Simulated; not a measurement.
Single-point calculation, with input and output: InP (part 2 of 2)

Continued. System: InP (slab, 16 atoms in the cell). Method: DFT PBE+D3(BJ), scalar-relativistic, plane waves, PAW, no spin polarisation; cutoff 420 eV, 2×2×1 k-mesh, Gaussian smearing of 0.05 eV. The structure derives from an entry of the Crystallography Open Database. It belongs to a series of runs on one base structure; here: the slab at its places in the relaxed adsorbed structure.

Geometry of the input (Å; fractional positions):
```
8.3348  0.0000  0.0000
-4.1674  7.2181  0.0000
0.0000  0.0000  26.5536
P  0.5000  0.0000  0.3013
P  0.5000  0.5000  0.3013
P  0.0000  0.0000  0.3013
P  0.0000  0.5000  0.3013
In 0.1667  0.8333  0.3333
In 0.1667  0.3333  0.3333
In 0.6667  0.8333  0.3333
In 0.6667  0.3333  0.3333
P  0.6454  0.8240  0.4349
P  0.6681  0.3350  0.4365
P  0.1771  0.8213  0.4344
P  0.1800  0.3577  0.4371
In 0.3375  0.6743  0.4885
In 0.3233  0.1602  0.4491
In 0.8388  0.6794  0.4547
In 0.8398  0.1625  0.4488
```

### Output, continued
```
  k-point 0: bands = ["-16.8785", "-16.8598", "-16.8455", "-16.8284", "-16.7470", "-16.7425", "-16.7261", "-16.7233", "-16.7023", "-16.6957", "-16.6732", "-16.6605", "-16.6597", "-16.6443", "-16.5915", "-16.1028", "-16.0994", "-15.9954", "-15.9924", "-15.9909", "-15.7929", "-15.7915", "-15.7907", "-15.7622", "-15.6871", "-15.6744", "-15.6720", "-15.6660", "-15.6566", "-15.6521", "-15.6408", "-15.6360", "-15.5890", "-15.5834", "-15.5777", "-15.5685", "-15.5647", "-15.5296", "-15.5248", "-15.5247", "-13.0609", "-11.7755", "-11.7543", "-11.7133", "-11.6894", "-10.5021", "-10.4624", "-10.4467", "-7.9173", "-7.9009", "-7.6561", "-6.8930", "-6.8752", "-6.8428", "-6.1115", "-4.3752", "-4.2013", "-4.1424", "-4.0725", "-4.0358", "-3.9423", "-3.5360", "-2.9252", "-2.9146", "-2.8585", "-2.8522", "-2.8413", "-2.5808", "-2.3991", "-2.3649", "-1.6838", "-1.6832", "-1.6784", "-1.1490", "-0.7014", "-0.5203", "-0.4323", "-0.3461", "-0.2171", "0.3513", "0.3753", "0.6882", "0.7121", "0.9469", "1.7113", "1.7948", "1.8391", "2.0444"]
  k-point 1: bands = ["-16.8730", "-16.8454", "-16.8368", "-16.8215", "-16.7547", "-16.7488", "-16.7338", "-16.7216", "-16.7053", "-16.6879", "-16.6760", "-16.6626", "-16.6551", "-16.6489", "-16.6088", "-16.1032", "-16.0980", "-15.9960", "-15.9927", "-15.9909", "-15.7781", "-15.7746", "-15.7734", "-15.7587", "-15.6907", "-15.6875", "-15.6724", "-15.6625", "-15.6588", "-15.6575", "-15.6461", "-15.6414", "-15.5855", "-15.5812", "-15.5702", "-15.5658", "-15.5623", "-15.5475", "-15.5389", "-15.5354", "-12.5588", "-12.5251", "-11.8045", "-11.7417", "-11.2162", "-11.1765", "-10.5044", "-10.4529", "-7.6246", "-7.4221", "-6.6141", "-6.5749", "-6.4980", "-6.2137", "-5.6747", "-5.2900", "-5.1692", "-5.0190", "-4.1745", "-4.1000", "-4.0777", "-3.9211", "-3.9070", "-3.8137", "-3.7085", "-3.4923", "-2.7104", "-2.3692", "-2.3672", "-2.3264", "-2.1170", "-1.9968", "-1.6972", "-0.6708", "-0.4329", "-0.2678", "0.2468", "0.2832", "0.9616", "1.1224", "1.3708", "1.5343", "1.5470", "1.7524", "2.1615", "2.3143", "2.4326", "2.5470"]
  k-point 2: bands = ["-16.8674", "-16.8562", "-16.8309", "-16.8195", "-16.7548", "-16.7471", "-16.7379", "-16.7200", "-16.7055", "-16.6843", "-16.6771", "-16.6678", "-16.6599", "-16.6448", "-16.6065", "-16.1021", "-16.0997", "-15.9958", "-15.9929", "-15.9911", "-15.7772", "-15.7767", "-15.7674", "-15.7638", "-15.6936", "-15.6870", "-15.6697", "-15.6623", "-15.6587", "-15.6540", "-15.6461", "-15.6453", "-15.5830", "-15.5787", "-15.5743", "-15.5727", "-15.5556", "-15.5450", "-15.5405", "-15.5366", "-12.5843", "-12.4919", "-11.7816", "-11.7751", "-11.2066", "-11.1871", "-10.4908", "-10.4651", "-7.6129", "-7.4480", "-6.6007", "-6.5646", "-6.4400", "-6.2878", "-5.6038", "-5.3461", "-5.1601", "-5.0204", "-4.1994", "-4.1004", "-4.0417", "-3.9138", "-3.9095", "-3.8757", "-3.6882", "-3.4884", "-2.6869", "-2.3976", "-2.3571", "-2.3369", "-2.0976", "-2.0147", "-1.6958", "-0.7041", "-0.3345", "-0.2759", "0.1423", "0.2865", "0.9842", "1.1275", "1.3476", "1.5583", "1.6365", "1.7534", "2.1224", "2.3043", "2.3985", "2.5177"]
  k-point 3: bands = ["-16.8661", "-16.8563", "-16.8316", "-16.8192", "-16.7550", "-16.7478", "-16.7396", "-16.7182", "-16.7054", "-16.6824", "-16.6783", "-16.6689", "-16.6604", "-16.6444", "-16.6059", "-16.1027", "-16.0990", "-15.9957", "-15.9929", "-15.9911", "-15.7772", "-15.7766", "-15.7674", "-15.7640", "-15.6931", "-15.6874", "-15.6697", "-15.6619", "-15.6587", "-15.6539", "-15.6464", "-15.6455", "-15.5828", "-15.5787", "-15.5741", "-15.5733", "-15.5552", "-15.5452", "-15.5404", "-15.5367", "-12.5829", "-12.4930", "-11.7826", "-11.7746", "-11.2058", "-11.1878", "-10.4883", "-10.4677", "-7.6008", "-7.4596", "-6.5944", "-6.5677", "-6.4332", "-6.2968", "-5.5998", "-5.3511", "-5.1671", "-5.0149", "-4.2016", "-4.1000", "-4.0417", "-3.9149", "-3.9099", "-3.8729", "-3.6790", "-3.4973", "-2.6891", "-2.3948", "-2.3565", "-2.3377", "-2.0953", "-2.0192", "-1.6998", "-0.6950", "-0.3115", "-0.2985", "0.1350", "0.2928", "0.9910", "1.1288", "1.3462", "1.5678", "1.6450", "1.7359", "2.1212", "2.3114", "2.3872", "2.5190"]
```

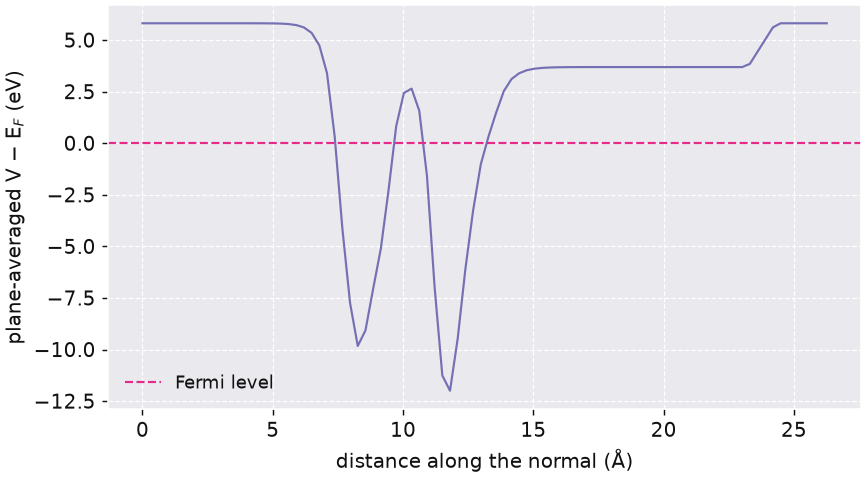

*Plane average of the electrostatic potential energy of an electron across the cell, from the Fermi level.*

The vacuum level lies 3.69 eV above the Fermi level on the upper side and 5.81 eV on the lower.

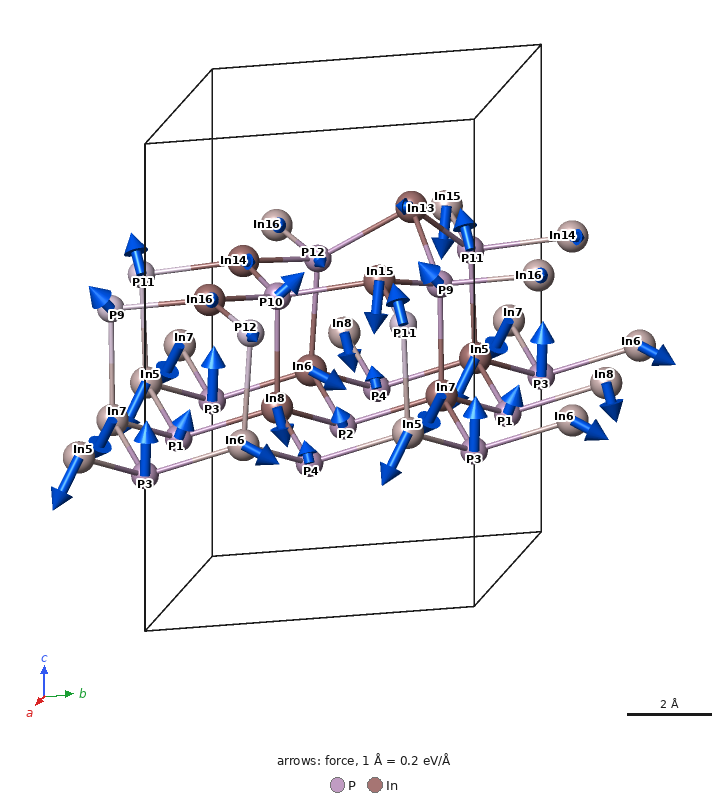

*Forces on the atoms as blue arrows (ball-and-stick view of the cell of the calculation, with the vacuum cut short, seen slightly off an axis; neighbours outside the cell are drawn fainter; atoms are numbered from 1 in the order of the input).*

The largest act on In5 (0.29 eV/Å); P3 (0.27 eV/Å); In7 (0.27 eV/Å); In15 (0.26 eV/Å), among others. The geometry is not a stationary point of this energy.

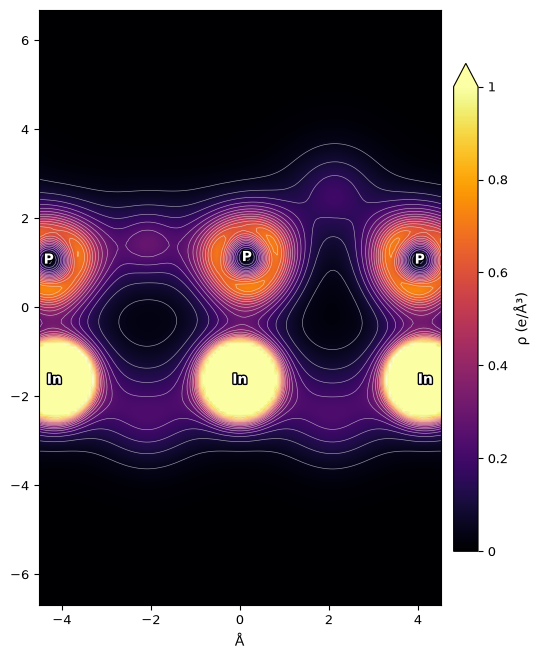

*Valence pseudo-density on the (11̄0) plane of the calculation cell, a cut from vacuum to vacuum.*

In–P (2.70 Å): the density is about 0.32 e/Å³ at the midpoint. In–P (2.76 Å): ρ at the midpoint is about 0.29 e/Å³. The density dies away to nearly zero in the vacuum. The plotted fields are those of the smooth pseudo-waves, so they aren't physical inside the PAW spheres.

### Results in brief

- outcome: converged
- electrons treated: 144
- free energy: −50828.5784 eV
- work function, top face: 3.69 eV
- work function, bottom face: 5.81 eV
- Fermi energy: −1.705 eV
- gap on the k-point mesh: none (metallic)
- work function (upper face): 3.69 eV
- largest force (length of the vector): 0.286 eV/Å
- wall time: 13 s (CPU time 48 s)
- peak memory: 3.2 GiB
